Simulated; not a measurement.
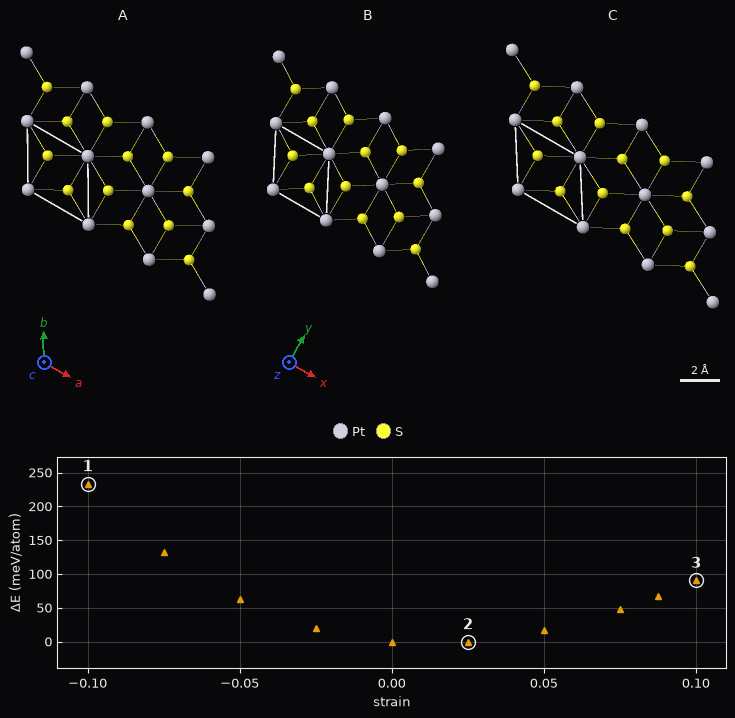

Energy scan for a crystal of PtS2 (P-3m1), in which the cell is strained along x alone, with the atoms kept at their fractional coordinates. x, y and z are the Cartesian axes of the input. The frames are shuffled; the numbered points of the plot belong to them. A ball-and-stick model of the cell of the calculation, repeated 3 × 2 × 2 with one cell outlined, seen along the c axis.

Level of theory: DFT PBE, scalar-relativistic, plane waves, PAW. (plane-wave cutoff 420 eV; k-point mesh 12 × 12 × 8; occupations gaussian; smearing width 0.05 eV; no spin polarisation). Energies (free energies at the smearing named) are counted from the cell as listed in its source, which wasn't relaxed.

> Match the frames to the points.

Point 1 is frame B (the strain −0.10, 233.7 meV/atom); 2 is frame A (the strain 0.025, 0.0 meV/atom); 3 is frame C (the strain 0.10, 90.7 meV/atom). The lowest computed point lies at the strain 0.025 (0.0 meV/atom). The end points stand at 233.7 meV/atom (−0.10) and 90.7 meV/atom (0.10). The unrelaxed reference is under a pressure of 2.4 GPa, which tilts the curve. The distortion takes the space group from P-3m1 to C2/m. At the strain −0.10 the cell of the drawing goes a 3.543 → 3.189 Å, b 3.543 → 3.458 Å, γ 120.0° → 117.5°.

Limits of the set-up: without a dispersion correction the spacing of layers or molecules that only dispersion holds together is unreliable.

Timing: 10 of the runs behind this (PBE single point; inputs of 3 atoms) took 4.3 to 18 s of wall time each (median 13 s), on one thread of AMD EPYC 7R43 (Zen 3) or Intel Xeon 6975P-C (Granite Rapids). Launch command: `dft run input.yaml --threads 1 --pin off --max-ram 2560MiB --backend cpu --events-out ev --progress --plain --runs-dir out`. The hosts were shared, and the program was a development build.
